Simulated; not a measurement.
# Ca3AsN: a tetragonal deformation path

Method: DFT PBE, scalar-relativistic, plane waves, PAW.

**1. Starting point**

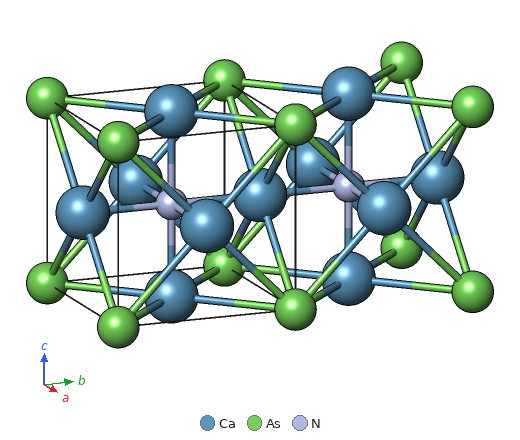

Start, viewed slightly off an axis; calcium blue, arsenic green, nitrogen light blue. 1×2×1 cells are drawn. Atoms on the faces are drawn again on the opposite ones.

Coordinates:

```xyz
5
Lattice="4.7509 0.0000 0.0000 0.0000 4.7509 0.0000 0.0000 0.0000 4.7509" Properties=species:S:1:pos:R:3 pbc="T T T"
Ca    2.3754    2.3754    0.0000
Ca    2.3754    0.0000    2.3754
Ca    0.0000    2.3754    2.3754
As    0.0000    0.0000    0.0000
N     2.3754    2.3754    2.3754
```

It goes back to a database entry, which need not be the stable form.

The cell is taken as given, not relaxed at this level.

**2. The undisturbed cell**

Contents of input.yaml:

```yaml
crystal:
  lattice:
    - [4.75089971, 0.0, 0.0]
    - [0.0, 4.75089971, 0.0]
    - [0.0, 0.0, 4.75089971]
  atoms:
    - { symbol: Ca, position: [0.5, 0.5, 0.0] }
    - { symbol: Ca, position: [0.5, 0.0, 0.5] }
    - { symbol: Ca, position: [0.0, 0.5, 0.5] }
    - { symbol: As, position: [0.0, 0.0, 0.0] }
    - { symbol: "N", position: [0.5, 0.5, 0.5] }
basis:
  ecutwfc: 350.0
kpoints:
  mp_grid: { grid: [4, 4, 4] }
hamiltonian:
  xc: pbe
scf:
  occupations: { method: gaussian, width: 0.05 }
output:
  forces: true
  stress: true
  eigenvalues: true
```

The run is started by

```
dft run input.yaml --threads 1 --pin off --max-ram 1536MiB --backend cpu --events-out ev --progress --plain --runs-dir out
```

What time and memory should one allow on 1 thread of Arm Neoverse N1, shared host?

About 3.8 s, with a peak of 0.38 GiB.
